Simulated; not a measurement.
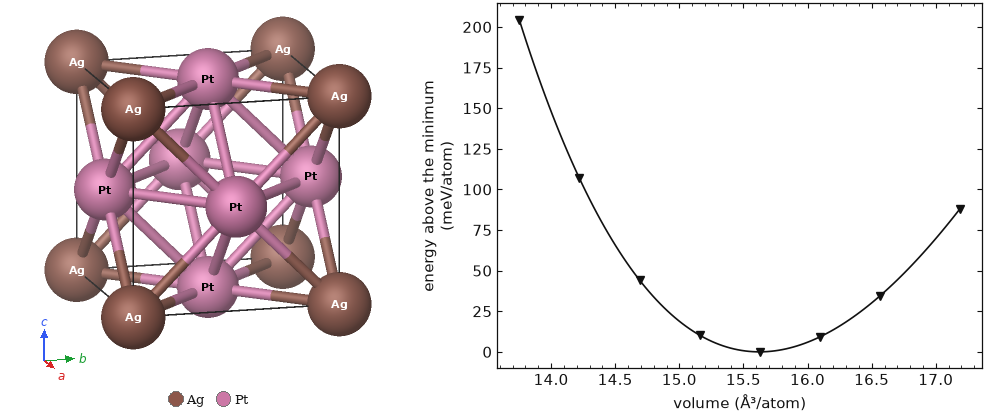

The picture above shows the energy above the minimum against volume for AgPt₃, space group Pm-3m (No. 221). The conventional cell is drawn beside the plot.

Cell as given: a = 3.969 Å, b = 3.969 Å, c = 3.969 Å, α = 90.00°, β = 90.00°, γ = 90.00°; 4 atoms.

Computed with an electronic-structure code: third-order Birch-Murnaghan fit to density functional energies at scaled volumes of the given relaxed cell, shape and atoms relaxed at each volume (as far as symmetry leaves them free); energies count from the fitted minimum; plane waves with PAW datasets, Γ-centred k mesh. Level: r2SCAN, no spin polarisation.

- wave cutoff: 500 eV
- k mesh: 10×10×10
- occupations: Gaussian
- smearing width: 0.1 eV

This calculation gives: equilibrium volume 15.62 Å³/atom and bulk modulus 221 GPa.

Now the level changes from r2SCAN to PBEsol. The second calculation uses wave cutoff 420.0 eV. Predict the effect.

The equilibrium volume falls from 15.62 to 15.29 Å³/atom (−2.1 %) and the bulk modulus rises from 221 to 239 GPa (+8.1 %).

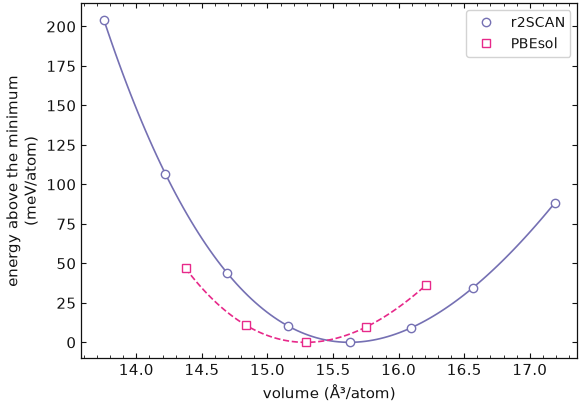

The two results together.

V0 and the bulk modulus come from third-order Birch–Murnaghan fits.

Wall times with 4 atoms in the input, where recorded: PBEsol single point (4 runs), 6.8 to 7.6 s each; r2SCAN single point (7 runs), 18 to 24 s each; PBEsol cell relaxation, 29 s; r2SCAN cell relaxation, 82 s. They ran on one thread of Arm Neoverse V1 or Arm Neoverse V2. Each time covers all that its run computed. The hosts were shared, and the program was a development build.
